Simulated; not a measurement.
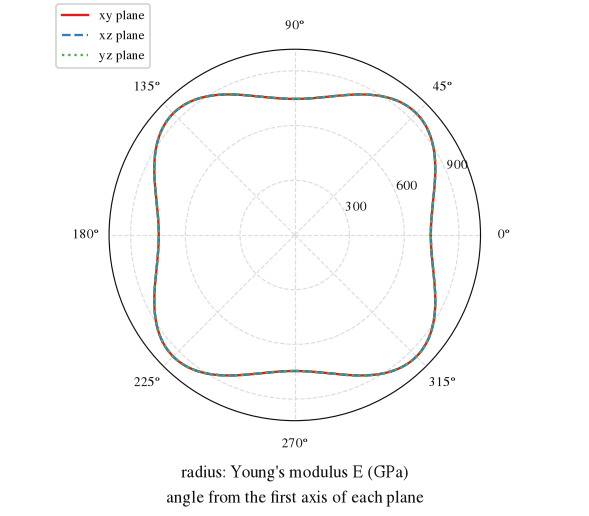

The plot gives the computed Young's modulus as a function of direction in the xy, xz and yz planes.

Method: elastic stress-strain coefficients at zero temperature from small strains of the given cell, Voigt order xx yy zz yz xz xy, Cartesian axes of the cell vectors; plane waves with PAW datasets, Γ-centred k mesh. Level: PBEsol, no spin polarisation.

### For which of these solids was it computed?
A. GaN, F-43m (No. 216), 10.8 Å³/atom, ions relaxed
B. Ti, Fm-3m (No. 225), 15.4 Å³/atom, ions relaxed
C. BN, F-43m (No. 216), 5.7 Å³/atom, ions relaxed

C, BN: E along x, y, z: 746, 746, 746 GPa. The others give: Ti, E along x, y, z: 22.3, 22.3, 22.3 GPa; GaN, E along x, y, z: 162, 162, 162 GPa.

For Ti, limits of the calculation: metal sensitive to the k mesh.

Timing: 3 timed runs behind this (PBEsol elastic-constant) needed 24 to 96 s of wall time each, on one thread of various AMD EPYC and Intel Xeon processors. The hosts were shared, and the program was a development build.
